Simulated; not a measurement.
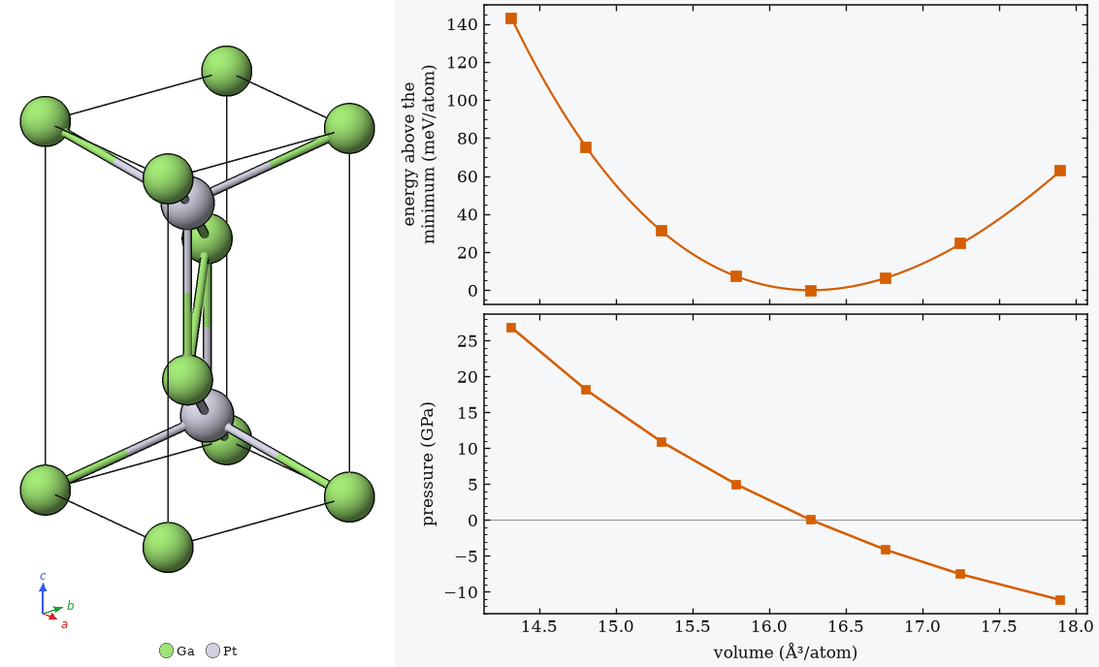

The plot gives the computed energy above the minimum and pressure against volume for Ga₃Pt₂, space group P-3m1 (No. 164). The conventional cell is drawn beside the plot.

Cell as given: a = 4.241 Å, b = 4.241 Å, c = 5.223 Å, α = 90.00°, β = 90.00°, γ = 120.00°; 5 atoms.

Method: third-order Birch-Murnaghan fit to density functional energies at scaled volumes of the given relaxed cell, shape and atoms relaxed at each volume (as far as symmetry leaves them free); energies count from the fitted minimum; plane waves with PAW datasets, Γ-centred k mesh. Level: PBEsol, no spin polarisation.

wave cutoff 420 eV; k mesh 12×12×8; occupations Gaussian; smearing width 0.1 eV.

**What equilibrium volume and bulk modulus follow from the curve?**

A third-order Birch–Murnaghan fit gives V0 = 16.27 Å³/atom, B0 = 150 GPa and B′ = 5.1.

**How does the pressure vary with volume?**

It falls from 26.81 GPa at volume 14.320 Å³/atom to −11.13 GPa at 17.900 Å³/atom, and changes sign near 16.27 Å³/atom.

**Is there a gap?**

No, the levels on the k mesh show a metal at every point.

Wall times with 5 atoms in the input, where recorded: PBEsol fixed-volume relaxation (7 runs), 92 s to 2.7 min each; PBEsol cell relaxation, 3.7 min. They ran on one thread of Arm Neoverse V1 or Arm Neoverse V2. The times give a sense of scale, and aren't a controlled comparison. The hosts were shared, so the times are rough. The program was a development build.
